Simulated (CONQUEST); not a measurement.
# A series of single points on ZnAu

System: ZnAu (Pm-3m, 2 atoms in the cell).
Method: Kohn-Sham DFT of a periodic cell, PBE, PseudoDojo NC PBE, no spin polarisation (CONQUEST 1.3).

The 7 runs differ only in the geometry, by an even scaling of the cell at fixed fractional positions. The structure derives from an entry of the Crystallography Open Database.

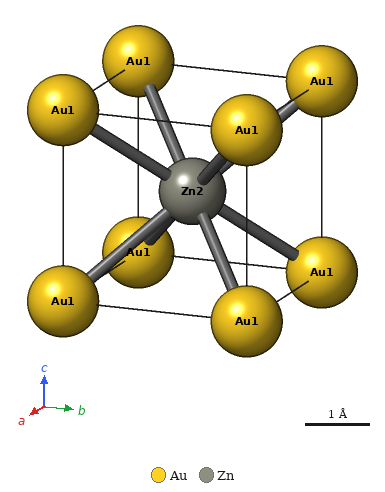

Figure 1. The structure of run 4 (ball-and-stick view of the cell of the calculation, seen slightly off an axis; atoms are numbered from 1 in the order of the input).

**Input of run 4**
```
IO.Title ZnAu
IO.Coordinates coords.dat
IO.FractionalAtomicCoords T
IO.Iprint 2
IO.Iprint_init 1
General.NumberOfSpecies 2
General.PseudopotentialType hamann
AtomMove.TypeOfRun static
AtomMove.FullStress T
Grid.PointsAlongX 32
Grid.PointsAlongY 32
Grid.PointsAlongZ 32
DM.SolutionMethod diagon
Diag.MPMesh T
Diag.GammaCentred T
Diag.MPMeshX 8
Diag.MPMeshY 8
Diag.MPMeshZ 8
Diag.kT 0.00183747
minE.SCTolerance 1e-6
SC.MaxIters 100
IO.AtomChargeOutput T
%block ChemicalSpeciesLabel
1 196.970 Au
2 65.390 Zn
%endblock
```

Command:
```bash
OMP_NUM_THREADS=1 Conquest
```

Lattice vectors (Å) and fractional positions of run 4:
```
   3.147000    0.000000    0.000000
   0.000000    3.147000    0.000000
   0.000000    0.000000    3.147000
Au  0.000000  0.000000  0.000000
Zn  0.500000  0.500000  0.500000
```

Run 5 has the same physical settings and fractional positions; its lattice vectors (Å) are:
```
   3.167842    0.000000    0.000000
   0.000000    3.167842    0.000000
   0.000000    0.000000    3.167842
```

**Results, with one run withheld**

```tsv
run	volume per atom (Å³)	free energy per atom, from the lowest run given (meV)	pressure (GPa)
1	14.648	82.57	16.74
2	14.960	54.30	13.13
3	15.272	31.17	9.96
4	15.583	15.54	6.10
5	15.895	?	?
6	16.207	0.33	1.21
7	16.518	0.00	−0.18
```

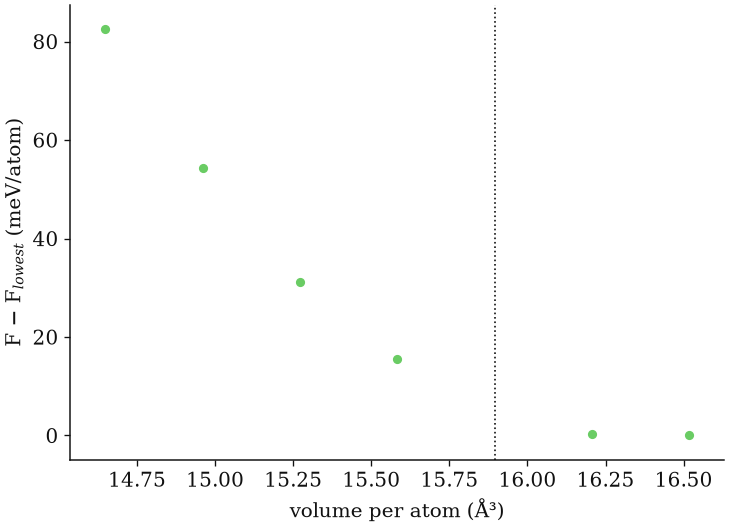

Figure 2. Free energy per atom of the runs given; the dotted line marks run 5.

Fit the runs given and predict run 5.

A cubic polynomial in V^(−2/3) (the Birch–Murnaghan form), fitted to the 6 runs given, misses them by at most 0.46 meV per atom. With x = V^(−2/3) − 0.16080 Å⁻², it reads F = 18.84 + 6747.4 x + 5.753e+05 x² − 2.4583e+06 x³ (meV per atom). At run 5 it gives 5.17 meV per atom, and the run itself gives 5.41. The slope of the fit gives a pressure −dF/dV of 3.92 GPa there, and the run prints 4.15 GPa. The two needn't agree exactly: the fit is approximate, and the printed stress carries an error of its own. The fit has its minimum at 16.365 Å³ per atom, where V d²F/dV² gives 129 GPa: the bulk modulus at this level, since symmetry fixes the shape and the positions.

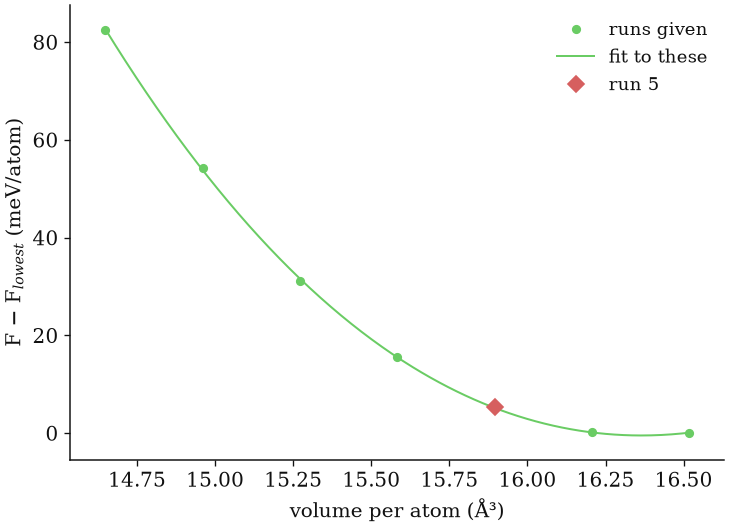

Figure 3. The fit and the withheld run.

**Some lines of the output (run 5)**
```
[...]
          DFT Total Energy                 :      -357.214520777995858 Ha
          Free Energy (E-TS)               :      -357.236290406076307 Ha
          DFT Total Energy                 :      -357.233539766616900 Ha
          Free Energy (E-TS)               :      -357.235315101262813 Ha
          DFT Total Energy                 :      -357.234881886885432 Ha
          Free Energy (E-TS)               :      -357.235156596027991 Ha
          DFT Total Energy                 :      -357.235083587262352 Ha
          Free Energy (E-TS)               :      -357.235143939707768 Ha
          DFT Total Energy                 :      -357.235089017156156 Ha
          Free Energy (E-TS)               :      -357.235143885294633 Ha
          DFT Total Energy                 :      -357.235088995727892 Ha
      | Free Energy as E-TS      =      -357.235143885294633 Ha
      |* DFT total energy        =      -357.235088995727892 Ha
    force: Average pressure:      4.15111378 GPa
```

Notes: Spin–orbit coupling is left out, which matters for Au. With a small basis of atomic orbitals these values can differ much from converged plane-wave results.

Timing: 7 timed runs behind this (PBE equation of state) took 46 to 55 s of wall time each (median 54 s), on one thread of Intel Xeon Platinum 8488C (Sapphire Rapids). The hosts were shared with other jobs.
